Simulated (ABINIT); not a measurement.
GaAs: geometry relaxation (part 1 of 4)

GaAs (Imm2, 2 atoms in the cell), computed with Kohn-Sham DFT of a periodic cell, PBEsol, JTH PAW PBE v2.0, no spin polarisation (ABINIT 10.8.3).

The structure derives from a Materials Project entry.

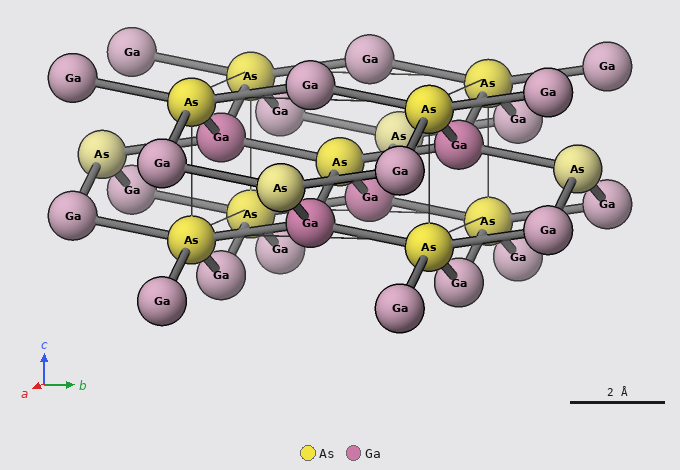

Figure 1. The structure as given in the input (ball-and-stick view of the cell 2 times as large as that of the calculation, set on its symmetry axes, seen slightly off an axis; neighbours outside the cell are drawn fainter). Near neighbours in the crystal (not all of them lie inside the picture): As has 4 Ga at 2.67 to 2.69 Å; Ga has 4 As at 2.67 to 2.69 Å.

## Results in brief

| quantity | value |
| --- | --- |
| outcome | converged |
| space group (tolerance 0.01 Å) | Imm2 (44) |
| electrons treated | 28 |
| free energy | −5249.2700 eV |
| Fermi energy | 6.713 eV |
| gap on the k-point mesh | none (metallic) |
| pressure | 0.01 GPa |
| final volume | 36.60 Å³ |
| largest force (length of the vector) at the end | 0.018 eV/Å |
| final cell | a = 3.845 Å, b = 3.845 Å, c = 3.845 Å, α = 100.67°, β = 95.52°, γ = 135.94° |
| hardware | 1 thread of Intel Xeon (Sapphire Rapids), 64 GiB of memory available, shared host |
| wall time | 6.4 min |
| peak memory | 0.16 GiB |

## Input file
```
# Pseudopotentials
pp_dirpath "./"
pseudos "As.GGA_PBE-JTH.xml, Ga.GGA_PBE-JTH.xml"

# Structure
acell 3.9078544988 3.9078544988 3.9078544988 Angstrom
rprim
    -0.6341203340     0.6734396075     0.3799611783
     0.6341203340    -0.6734396075     0.3799611783
     0.6341203340     0.6734396075    -0.3799611783
ntypat 2
znucl 33 31
natom 2
typat 1 2
xred
     0.9524160000     0.9524160000     0.0000000000
     0.6020630000     0.1020630000     0.5000000000
chkprim 0
chksymtnons 0
tolsym 1.0e-6

# Plane-wave basis
ecut 17.0
pawecutdg 34.0
pawxcdev 0

# k points
kptopt 1
ngkpt 8 8 8
nshiftk 1
shiftk 0.0 0.0 0.0

# Exchange and correlation
ixc -116133

# Bands and occupations
nband 18
occopt 3
tsmear 0.05 eV

# SCF cycle
nstep 100
tolvrs 1.0e-9

# Output
iomode 3
prtwf 0
prtden 0
prteig 0
prtebands 0
enunit 1

# Relaxation
ionmov 2
ntime 60
tolmxf 0.0005
optcell 2
dilatmx 1.08
ecutsm 0.5
```

Run as:
```bash
abinit run.abi > log 2>&1
```

## Log
```
.Version 10.8.3 of ABINIT
 Symmetries : space group Im m 2 (# 44); Bravais oI (body-center ortho.)
================================================================================
 Values of the parameters that define the memory need of the present run
     intxc =       0    ionmov =       2      iscf =      17    lmnmax =      18
     lnmax =       6     mgfft =      30  mpssoang =       3    mqgrid =    3001
     natom =       2  nloc_mem =       2    nspden =       1   nspinor =       1
    nsppol =       1      nsym =       4    n1xccc =       1    ntypat =       2
    occopt =       3   xclevel =       2
       mpw =        1124          nfft =       27000          nkpt =          95
 PAW method is used; the additional fine FFT grid is defined by:
   mgfftf=        45    nfftf =     91125
================================================================================
================================================================================

--------------------------------------------------------------------------------
------------- Echo of variables that govern the present computation ------------
--------------------------------------------------------------------------------
 -outvars: echo values of preprocessed input variables --------
            acell      7.3847747426E+00  7.3847747426E+00  7.3847747426E+00 Bohr
              amu      7.49215900E+01  6.97230000E+01
          chkprim           0
      chksymtnons           0
          dilatmx      1.08000000E+00
             ecut      1.70000000E+01 Hartree
           ecutsm      5.00000000E-01 Hartree
           enunit           1
           ionmov           2
                       outvar_i_n : Printing only first  50 k-points.
              ixc     -116133
                       outvar_i_n : Printing only first  50 k-points.
         kptrlatt        8    0    0      0    8    0      0    0    8
          kptrlen      4.48948434E+01
            natom           2
            nband          18
            ngfft          30      30      30
          ngfftdg          45      45      45
             nkpt          95
            nstep         100
             nsym           4
            ntime          60
           ntypat           2
                       prtocc : prtvol=0, do not print more k-points.
           occopt           3
          optcell           2
        pawecutdg      3.40000000E+01 Hartree
         pawxcdev           0
           prtden           0
        prtebands           0
           prteig           0
            prtwf           0
            rprim     -6.3412033400E-01  6.7343960750E-01  3.7996117830E-01
                       6.3412033400E-01 -6.7343960750E-01  3.7996117830E-01
                       6.3412033400E-01  6.7343960750E-01 -3.7996117830E-01
          spgroup          44
           tolmxf      5.00000000E-04
           tolsym      1.00000000E-06
           tolvrs      1.00000000E-09
           tsmear      1.83746611E-03 Hartree
            typat      1  2
           useylm           1
                       outvars : Printing only first  50 k-points.
           xangst      2.0335753926E-16 -4.7321834571E-16  2.8283574130E+00
                       0.0000000000E+00  2.6317039998E+00  3.0309302096E-01
            xcart      3.8429005485E-16 -8.9425307114E-16  5.3448208968E+00
                       0.0000000000E+00  4.9731998042E+00  5.7276280028E-01
             xred      9.5241600000E-01  9.5241600000E-01  7.0411534999E-18
                       6.0206300000E-01  1.0206300000E-01  5.0000000000E-01
            znucl       33.00000   31.00000

================================================================================

 chkinp: Checking input parameters for consistency.

================================================================================
== DATASET  1 ==================================================================

--- !DatasetInfo
iteration_state: {dtset: 1, }
dimensions: {natom: 2, nkpt: 95, mband: 18, nsppol: 1, nspinor: 1, nspden: 1, mpw: 1124, }
cutoff_energies: {ecut:  17.0, pawecutdg:  34.0, }
electrons: {nelect:   2.80000000E+01, charge:   0.00000000E+00, occopt:   3.00000000E+00, tsmear:   1.83746611E-03, }
meta: {optdriver: 0, ionmov: 2, optcell: 2, iscf: 17, paral_kgb: 0, }
...

 Real(R)+Recip(G) space primitive vectors, cartesian coordinates (Bohr,Bohr^-1):
 R(1)= -4.6828358  4.9731998  2.8059277  G(1)=  0.0000000  0.1005389  0.1781942
 R(2)=  4.6828358 -4.9731998  2.8059277  G(2)=  0.1067729  0.0000000  0.1781942
 R(3)=  4.6828358  4.9731998 -2.8059277  G(3)=  0.1067729  0.1005389  0.0000000
 Unit cell volume ucvol=  2.6138539E+02 bohr^3
 Angles (23,13,12)=  1.01290456E+02  9.53338126E+01  1.35337444E+02 degrees

 Coarse grid specifications (used for wave-functions):

 getcut: wavevector=  0.0000  0.0000  0.0000  ngfft=  30  30  30
         ecut(hartree)=     19.829   => boxcut(ratio)=   2.02786

 Fine grid specifications (used for densities):

 getcut: wavevector=  0.0000  0.0000  0.0000  ngfft=  45  45  45
         ecut(hartree)=     39.658   => boxcut(ratio)=   2.10238

--- Pseudopotential description ------------------------------------------------
- pspini: atom type   1  psp file is ./As.GGA_PBE-JTH.xml
 Pseudopotential format is: paw10
 basis_size (lnmax)=  6 (lmn_size= 18), orbitals=   0   0   1   1   2   2
 Spheres core radius: rc_sph= 2.10391912
 Shapefunction is BESSEL type: shapef(r,l)=aa(1,l)*jl(q(1,l)*r)+aa(2,l)*jl(q(2,l)*r)
 Radius for shape functions =  1.70360438
 Compensation charge density is not taken into account in XC energy/potential

- pspini: atom type   2  psp file is ./Ga.GGA_PBE-JTH.xml
 Pseudopotential format is: paw10
 basis_size (lnmax)=  6 (lmn_size= 18), orbitals=   0   0   1   1   2   2
 Spheres core radius: rc_sph= 2.10359248
 Shapefunction is BESSEL type: shapef(r,l)=aa(1,l)*jl(q(1,l)*r)+aa(2,l)*jl(q(2,l)*r)
 Radius for shape functions =  1.80829011
 Compensation charge density is not taken into account in XC energy/potential

   1.31748582E+03                                ecore*ucvol(ha*bohr**3)
--------------------------------------------------------------------------------

================================================================================

=== [ionmov= 2] Broyden-Fletcher-Goldfarb-Shanno method (forces)
================================================================================

--- Iteration: ( 1/60) Internal Cycle: (1/1)
--------------------------------------------------------------------------------

---SELF-CONSISTENT-FIELD CONVERGENCE--------------------------------------------

--- !BeginCycle
iteration_state: {dtset: 1, itime: 1, icycle: 1, }
solver: {iscf: 17, nstep: 100, nline: 4, wfoptalg: 10, }
tolerances: {tolvrs: 1.00E-09, }
...

     iter   Etot(hartree)      deltaE(h)  residm     nres2
 ETOT  1  -192.07353816872    -1.921E+02 5.114E+01 1.435E+00
 ETOT  2  -192.90759373608    -8.341E-01 2.777E-02 3.583E-01
 ETOT  3  -192.90620849615     1.385E-03 7.230E-03 6.295E-02
 ETOT  4  -192.90606984497     1.387E-04 4.822E-04 3.455E-03
 ETOT  5  -192.90607670791    -6.863E-06 4.577E-04 1.207E-03
 ETOT  6  -192.90607791455    -1.207E-06 1.077E-04 1.198E-04
 ETOT  7  -192.90607760549     3.091E-07 1.191E-03 4.200E-06
 ETOT  8  -192.90607762143    -1.593E-08 7.427E-05 2.294E-07
 ETOT  9  -192.90607762133     9.976E-11 2.088E-05 1.370E-08
 ETOT 10  -192.90607762135    -1.879E-11 5.573E-05 8.453E-10

 At SCF step   10       nres2   =  8.45E-10 < tolvrs=  1.00E-09 =>converged.

 Cartesian components of stress tensor (hartree/bohr^3)
  sigma(1 1)=  1.01007180E-04  sigma(3 2)=  0.00000000E+00
  sigma(2 2)=  1.42000070E-04  sigma(3 1)=  0.00000000E+00
  sigma(3 3)=  1.46209288E-04  sigma(2 1)=  0.00000000E+00

--- !ResultsGS
iteration_state: {dtset: 1, itime: 1, icycle: 1, }
comment   : Summary of ground state results
lattice_vectors:
- [ -4.6828358,   4.9731998,   2.8059277, ]
- [  4.6828358,  -4.9731998,   2.8059277, ]
- [  4.6828358,   4.9731998,  -2.8059277, ]
lattice_lengths: [   7.38477,    7.38477,    7.38477, ]
lattice_angles: [101.290,  95.334, 135.337, ] # degrees, (23, 13, 12)
lattice_volume:   2.6138539E+02
convergence: {deltae: -1.879E-11, res2:  8.453E-10, residm:  5.573E-05, diffor: null, }
etotal    :  -1.92906078E+02
entropy   :   0.00000000E+00
fermie    :   2.21565737E-01
cartesian_stress_tensor: # hartree/bohr^3
- [  1.01007180E-04,   0.00000000E+00,   0.00000000E+00, ]
- [  0.00000000E+00,   1.42000070E-04,   0.00000000E+00, ]
- [  0.00000000E+00,   0.00000000E+00,   1.46209288E-04, ]
pressure_GPa:  -3.8170E+00
xred      :
- [  9.5242E-01,   9.5242E-01,   7.0412E-18, As]
- [  6.0206E-01,   1.0206E-01,   5.0000E-01, Ga]
cartesian_forces: # hartree/bohr
- [ -3.23027906E-21,   6.81011343E-22,  -1.54242728E-04, ]
- [  3.23027906E-21,  -6.81011343E-22,   1.54242728E-04, ]
force_length_stats: {min:   1.54242728E-04, max:   1.54242728E-04, mean:   1.54242728E-04, }
...

 Integrated electronic density in atomic spheres:
 ------------------------------------------------
 Atom  Sphere_radius  Integrated_density
    1        2.10392         12.56890872
    2        2.10359         10.97404530

---OUTPUT-----------------------------------------------------------------------

 Cartesian coordinates (xcart) [bohr]
  3.84290054845613E-16 -8.94253071141897E-16  5.34482089681729E+00
  0.00000000000000E+00  4.97319980415173E+00  5.72762800280406E-01
 Reduced coordinates (xred)
  9.52416000000000E-01  9.52416000000000E-01  7.04115349988587E-18
  6.02063000000000E-01  1.02063000000000E-01  5.00000000000000E-01
 Cartesian forces (fcart) [Ha/bohr]; max,rms= 1.54243E-04 8.90521E-05 (free atoms)
 -3.23027906162964E-21  6.81011342549826E-22 -1.54242728334500E-04
  3.23027906162964E-21 -6.81011342549826E-22  1.54242728334500E-04
 Gradient of E wrt nuclear positions in reduced coordinates (gred)
  4.32793945914574E-04  4.32793945914574E-04 -4.32793945914574E-04
 -4.32793945914574E-04 -4.32793945914574E-04  4.32793945914574E-04
 Scale of Primitive Cell (acell) [bohr]
  7.38477474262862E+00  7.38477474262862E+00  7.38477474262862E+00
 Real space primitive translations (rprimd) [bohr]
 -4.68283582631043E+00  4.97319980415173E+00  2.80592771268925E+00
  4.68283582631043E+00 -4.97319980415173E+00  2.80592771268925E+00
  4.68283582631043E+00  4.97319980415173E+00 -2.80592771268925E+00
 Unitary Cell Volume (ucvol) [Bohr^3]=  2.61385390373422E+02
 Angles (23,13,12)= [degrees]
  1.01290456442977E+02  9.53338126326306E+01  1.35337444051780E+02
 Lengths [Bohr]
  7.38477474247040E+00  7.38477474247040E+00  7.38477474247040E+00
 Stress tensor in cartesian coordinates (strten) [Ha/bohr^3]
  1.01007179576913E-04  0.00000000000000E+00  0.00000000000000E+00
  0.00000000000000E+00  1.42000070144661E-04  0.00000000000000E+00
  0.00000000000000E+00  0.00000000000000E+00  1.46209288363768E-04
 Total energy (etotal) [Ha]= -1.92906077621346E+02

--- Iteration: ( 2/60) Internal Cycle: (1/1)
--------------------------------------------------------------------------------

---SELF-CONSISTENT-FIELD CONVERGENCE--------------------------------------------

--- !BeginCycle
iteration_state: {dtset: 1, itime: 2, icycle: 1, }
solver: {iscf: 17, nstep: 100, nline: 4, wfoptalg: 10, }
tolerances: {tolvrs: 1.00E-09, }
...

     iter   Etot(hartree)      deltaE(h)  residm     nres2
 ETOT  1  -192.90966184252    -1.929E+02 5.949E+02 1.005E+00
 ETOT  2  -192.90682051111     2.841E-03 3.422E-01 6.205E-02
 ETOT  3  -192.90649986111     3.206E-04 3.177E-02 2.030E-02
 ETOT  4  -192.90644136153     5.850E-05 1.039E-02 1.242E-03
 ETOT  5  -192.90644356373    -2.202E-06 9.052E-04 4.368E-05
 ETOT  6  -192.90644397550    -4.118E-07 5.877E-06 4.158E-06
 ETOT  7  -192.90644395915     1.635E-08 4.640E-06 1.238E-07
 ETOT  8  -192.90644395874     4.097E-10 3.914E-06 1.927E-08
 ETOT  9  -192.90644395754     1.204E-09 3.114E-06 4.241E-10

 At SCF step    9       nres2   =  4.24E-10 < tolvrs=  1.00E-09 =>converged.

 Cartesian components of stress tensor (hartree/bohr^3)
  sigma(1 1)=  7.76059617E-05  sigma(3 2)=  0.00000000E+00
  sigma(2 2)=  1.12410865E-04  sigma(3 1)=  0.00000000E+00
  sigma(3 3)=  1.24120216E-04  sigma(2 1)=  0.00000000E+00

--- !ResultsGS
iteration_state: {dtset: 1, itime: 2, icycle: 1, }
comment   : Summary of ground state results
lattice_vectors:
- [ -4.6686458,   4.9520140,   2.7936201, ]
- [  4.6686458,  -4.9520140,   2.7936201, ]
- [  4.6686458,   4.9520140,  -2.7936201, ]
lattice_lengths: [   7.35683,    7.35683,    7.35683, ]
lattice_angles: [101.219,  95.384, 135.366, ] # degrees, (23, 13, 12)
lattice_volume:   2.5834504E+02
convergence: {deltae:  1.204E-09, res2:  4.241E-10, residm:  3.114E-06, diffor: null, }
etotal    :  -1.92906444E+02
entropy   :   0.00000000E+00
fermie    :   2.26701830E-01
cartesian_stress_tensor: # hartree/bohr^3
- [  7.76059617E-05,   0.00000000E+00,   0.00000000E+00, ]
- [  0.00000000E+00,   1.12410865E-04,   0.00000000E+00, ]
- [  0.00000000E+00,   0.00000000E+00,   1.24120216E-04, ]
pressure_GPa:  -3.0807E+00
xred      :
- [  9.5239E-01,   9.5239E-01,   7.0428E-18, As]
- [  6.0209E-01,   1.0209E-01,   5.0000E-01, Ga]
cartesian_forces: # hartree/bohr
- [ -4.65590438E-21,   6.44907759E-22,  -1.56361626E-04, ]
- [  4.65590438E-21,  -6.44907759E-22,   1.56361626E-04, ]
force_length_stats: {min:   1.56361626E-04, max:   1.56361626E-04, mean:   1.56361626E-04, }
...

 Integrated electronic density in atomic spheres:
 ------------------------------------------------
 Atom  Sphere_radius  Integrated_density
    1        2.10392         12.57145231
    2        2.10359         10.98113134

---OUTPUT-----------------------------------------------------------------------
```
